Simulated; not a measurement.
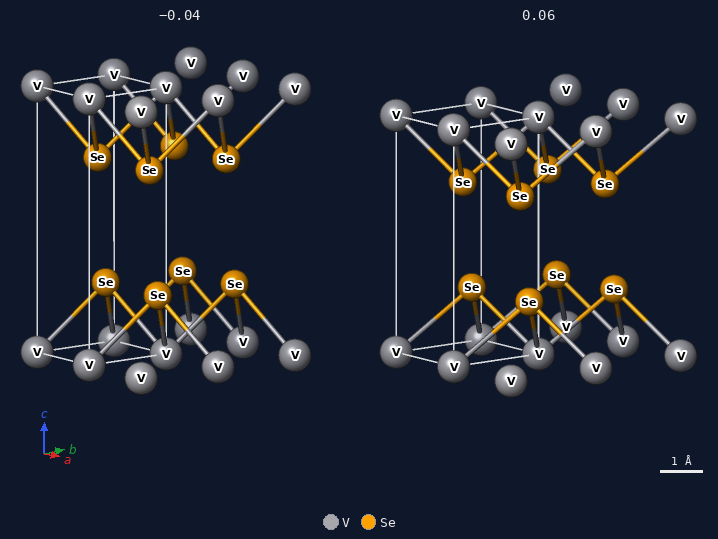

Crystalline VSe₂ (set up in P-3m1), under biaxial strain in the a–b plane (c and atoms relaxed), with energies (extrapolated to zero smearing) counted from the relaxed crystal, which is the row at zero. The picture shows the first and the last member. The picture is a ball-and-stick view of the cell of the calculation, repeated 2 × 2 × 1 with one cell outlined, seen slightly off an axis.

Computed with an electronic-structure code: DFT PBEsol, scalar-relativistic, plane waves, PAW. Set-up: plane-wave cutoff 420 eV; k-point mesh 15 × 15 × 8; occupations gaussian; smearing width 0.1 eV; no spin polarisation; force threshold 0.008 eV/Å.

```json
{"strain": "−0.04", "energy (meV/atom)": "34.15", "a (Å)": "3.144", "c (Å)": "6.497"}
{"strain": "−0.02", "energy (meV/atom)": "8.05", "a (Å)": "3.210", "c (Å)": "6.306"}
{"strain": "0.0", "energy (meV/atom)": "0.00", "a (Å)": "3.275", "c (Å)": "6.147"}
{"strain": "0.02", "energy (meV/atom)": "?", "a (Å)": "?", "c (Å)": "?"}
{"strain": "0.04", "energy (meV/atom)": "29.51", "a (Å)": "3.406", "c (Å)": "5.878"}
{"strain": "0.06", "energy (meV/atom)": "62.65", "a (Å)": "3.472", "c (Å)": "5.779"}
```

> Fill in the missing row.

A parabola through three neighbouring rows (0.0, 0.04, 0.06) gives, with Lagrange weights, (0.3333)(0.00) + (1.0000)(29.51) + (−0.3333)(62.65) = 8.63 meV/atom. The calculation gives 7.83 meV/atom (a = 3.341 Å, c = 6.021 Å). The estimate is 0.80 meV/atom too high. From the first member to the last: Se–Se 3.144 → 3.472 Å, Se–V 2.435 → 2.500 Å.

The whole series:

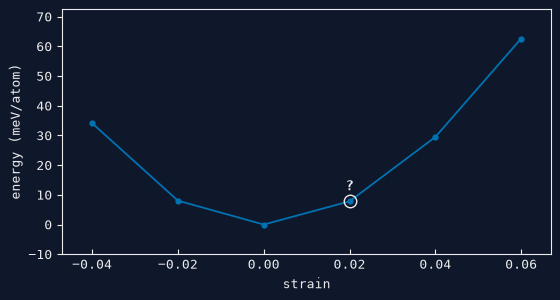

Wall times with 3 atoms in the input, where recorded: PBEsol single point, 24 s; PBEsol cell relaxation (5 runs), 71 s to 2.6 min each. They ran on one thread (processor not recorded). The times give a sense of scale, and aren't a controlled comparison. The program was a development build.
